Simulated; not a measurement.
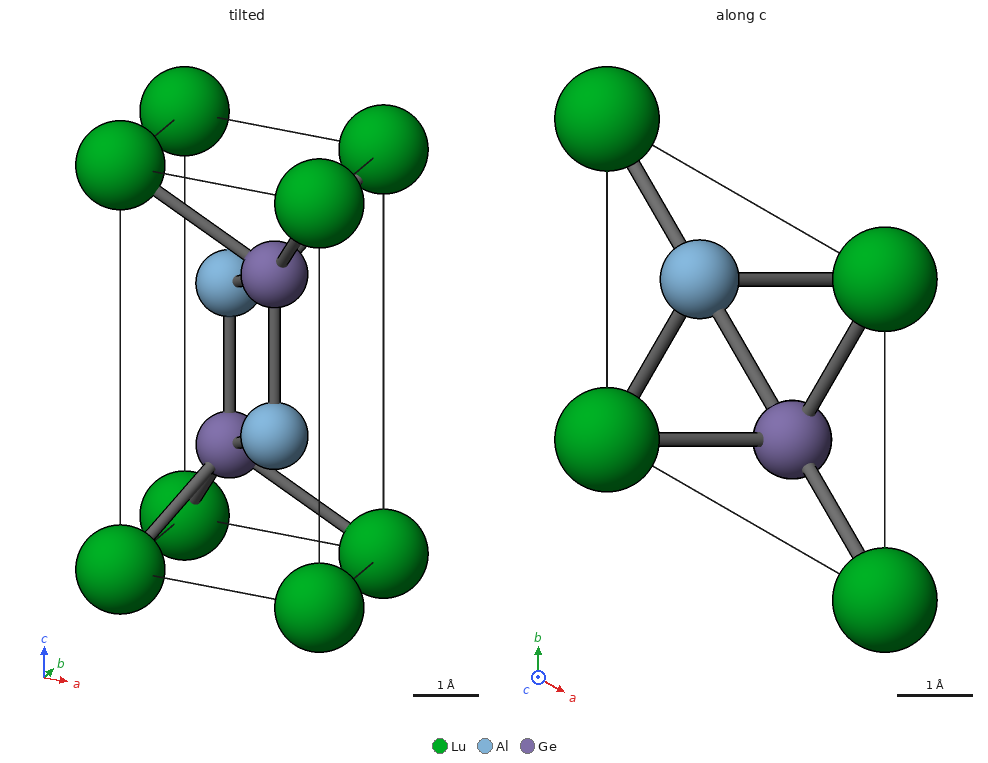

Structure drawing (ball-and-stick), viewed slightly off an axis and along the c axis. Thin lines show the conventional unit cell, with boundary atoms drawn in all their periodic places.

LuAl₂Ge₂, CaAl₂Si₂ type, space group P-3m1 (No. 164), a = 4.281 Å, b = 4.281 Å, c = 6.440 Å, α = 90.00°, β = 90.00°, γ = 120.00°. The initial geometry was a structure as deposited in the Crystallography Open Database. Earlier steps of the study may have refined or changed the cell and positions. A calculation with the program used it as input.

This one geometry was computed with an electronic-structure code (DFT, plane waves, PAW) at four levels of theory: PBE with spin-orbit coupling, r2SCAN, PBEsol and LDA.

Which level gives the highest pressure at this volume, and what does that say about its equilibrium volume?

Highest: PBE with spin-orbit coupling (-0.1 GPa), which points to the largest equilibrium volume. Lowest, with the smallest volume: LDA (-5.0 GPa). Levels within 0.5 GPa of each other can't be told apart.

How does the band gap change with the level of theory?

All levels give a metal.

Collect the results in a table.

| level | cutoff (eV) | k-mesh of the run's cell | gap (eV) | pressure (GPa) |
| --- | --- | --- | --- | --- |
| PBE with spin-orbit coupling | 420 | 8×8×4 | metal | -0.1 |
| r2SCAN | 500 | 8×8×4 | metal | -1.9 |
| PBEsol | 420 | 8×8×4 | metal | -2.7 |
| LDA | 420 | 8×8×4 | metal | -5.0 |

Gaps are taken on the k-mesh, the band path or extra points of each run.

Wall times with 5 atoms in the input: LDA single point, 0.95 s; PBEsol single point, 0.98 s; r2SCAN single point, 2.1 s; PBE single point with spin-orbit coupling, 6.5 s. They ran on 4 threads of AMD EPYC 9R45 (Zen 5). Launch command: `dft run input.yaml --threads 4 --pin off --max-ram 8192MiB --backend cpu --events-out ev --progress --plain --runs-dir out`. This isn't a like-for-like benchmark. The hosts were shared, and the program was a development build.
